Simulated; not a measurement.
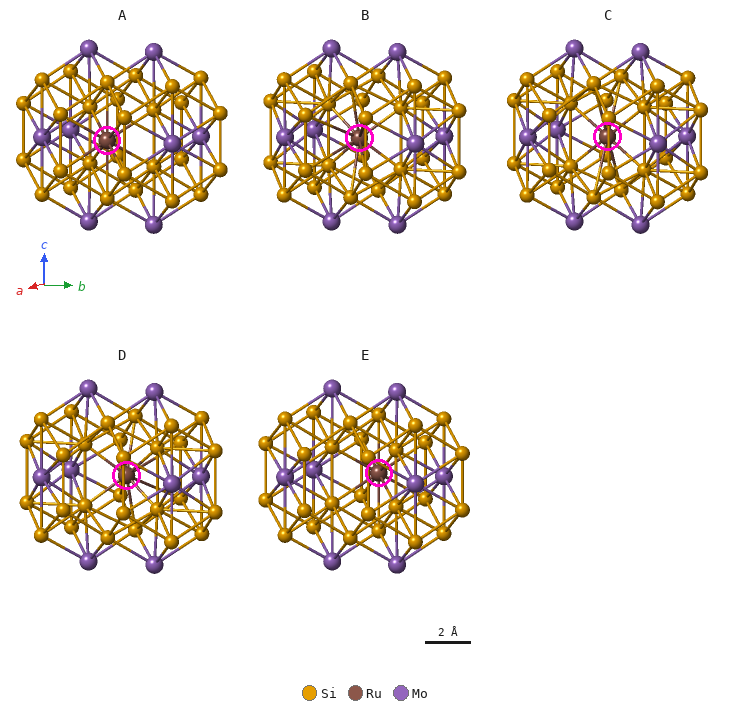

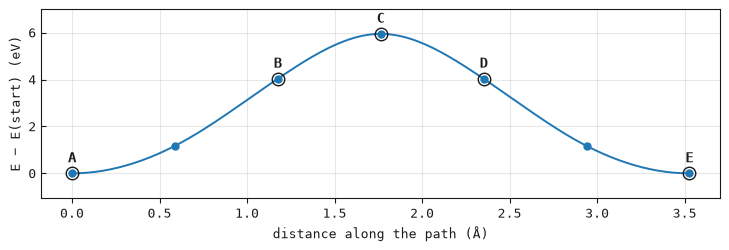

A nudged-elastic-band calculation for a defect cell of composition Si16Mo6Ru (23 atoms in the cell). Images are numbered from 0 (start) to 6 (end). Frames A to E are images 0, 2, 3, 4, 6. The picture is a ball-and-stick view of the atoms within 5.2 Å of the middle of the path, seen slightly off an axis. The moving atom is ringed, with any periodic copies. Bonds to atoms that aren't drawn are left out.

All numbers below come from DFT PBE, scalar-relativistic, plane waves, PAW.

Input file:
```yaml
crystal:
  lattice:
    - [-6.4336947495, 0.0, 0.0]
    - [0.0, -6.4336947495, 0.0]
    - [0.0, 0.0, 7.873019934]
  atoms:
    - { symbol: Si, position: [0.7571117628, 0.7452631955, 0.83642858] }
    - { symbol: Si, position: [0.5, 0.5, 0.3354908273] }
    - { symbol: Si, position: [0.2428882372, 0.7452631955, 0.83642858] }
    - { symbol: Si, position: [0.0, 0.5, 0.3320608786] }
    - { symbol: Si, position: [0.7571117628, 0.2547368045, 0.83642858] }
    - { symbol: Si, position: [0.5, 0.0, 0.3313417001] }
    - { symbol: Si, position: [0.2428882372, 0.2547368045, 0.83642858] }
    - { symbol: Si, position: [1.0, 1.0, 0.3366864143] }
    - { symbol: Si, position: [0.7571117628, 0.7452631955, 0.16357142] }
    - { symbol: Si, position: [0.5, 0.5, 0.6645091727] }
    - { symbol: Si, position: [0.2428882372, 0.7452631955, 0.16357142] }
    - { symbol: Si, position: [0.0, 0.5, 0.6679391214] }
    - { symbol: Si, position: [0.7571117628, 0.2547368045, 0.16357142] }
    - { symbol: Si, position: [0.5, 0.0, 0.6686582999] }
    - { symbol: Si, position: [0.2428882372, 0.2547368045, 0.16357142] }
    - { symbol: Si, position: [1.0, 1.0, 0.6633135857] }
    - { symbol: Ru, position: [0.5, 0.5, 0.0] }
    - { symbol: Mo, position: [0.2529154348, 0.2510250342, 0.5] }
    - { symbol: Mo, position: [0.7470845652, 0.2510250342, 0.5] }
    - { symbol: Mo, position: [0.5, 0.0, 0.0] }
    - { symbol: Mo, position: [0.2529154348, 0.7489749658, 0.5] }
    - { symbol: Mo, position: [0.0, 1.0, 0.0] }
    - { symbol: Mo, position: [0.7470845652, 0.7489749658, 0.5] }
basis:
  ecutwfc: 420
  xc_grid: 2
kpoints:
  mp_grid: { grid: [4, 4, 3], shift: [0.5, 0.5, 0.0] }
hamiltonian:
  xc: pbe
scf:
  occupations: { method: gaussian, width: 0.1 }
output:
  forces: true
neb:
  images: 5
  f_tol: 0.05
  max_iterations: 70
  order_check: false
  final_atoms:
    - { symbol: Si, position: [0.7428882384, 0.7452631965, 0.836428579] }
    - { symbol: Si, position: [0.5, 0.5, 0.3320608853] }
    - { symbol: Si, position: [0.2571117616, 0.7452631965, 0.836428579] }
    - { symbol: Si, position: [0.0, 0.5, 0.3354908281] }
    - { symbol: Si, position: [0.7428882384, 0.2547368035, 0.836428579] }
    - { symbol: Si, position: [0.5, 0.0, 0.3366864121] }
    - { symbol: Si, position: [0.2571117616, 0.2547368035, 0.836428579] }
    - { symbol: Si, position: [1.0, 1.0, 0.3313417] }
    - { symbol: Si, position: [0.7428882384, 0.7452631965, 0.163571421] }
    - { symbol: Si, position: [0.5, 0.5, 0.6679391147] }
    - { symbol: Si, position: [0.2571117616, 0.7452631965, 0.163571421] }
    - { symbol: Si, position: [0.0, 0.5, 0.6645091719] }
    - { symbol: Si, position: [0.7428882384, 0.2547368035, 0.163571421] }
    - { symbol: Si, position: [0.5, 0.0, 0.6633135879] }
    - { symbol: Si, position: [0.2571117616, 0.2547368035, 0.163571421] }
    - { symbol: Si, position: [1.0, 1.0, 0.6686583] }
    - { symbol: Ru, position: [0.0, 0.5, 0.0] }
    - { symbol: Mo, position: [0.2470845629, 0.2510250332, 0.5] }
    - { symbol: Mo, position: [0.7529154371, 0.2510250332, 0.5] }
    - { symbol: Mo, position: [0.5, 0.0, 0.0] }
    - { symbol: Mo, position: [0.2470845629, 0.7489749668, 0.5] }
    - { symbol: Mo, position: [0.0, 1.0, 0.0] }
    - { symbol: Mo, position: [0.7529154371, 0.7489749668, 0.5] }
```

Run as
```bash
dft run input.yaml --threads 4 --pin off --max-ram 10240MiB --backend cpu --events-out ev --progress --plain --runs-dir out
```

What happens along the path, and what is the barrier?

Answer. The barrier is about 5.95 eV in both directions, with image 3 at the top; the ends have the same energy. The Ru atom travels furthest, 3.22 Å from end to end, along −a, on a straight line. At the highest image its nearest neighbour (Si) is 2.32 Å away, against 2.62 Å at the start, and the surrounding atoms stand up to 0.29 Å off the mean of their end positions. The band converged in 5 iterations, with a climbing image at the top.

Limits of the set-up: the periodic images lie only 6.4 Å apart, so the values are limited by the cell's size.

Cost: 21 min on 4 threads of Intel(R) Xeon(R) Processor @ 2.50GHz (Skylake/Cascade Lake), with other jobs on the host, peak memory 3.7 GiB.
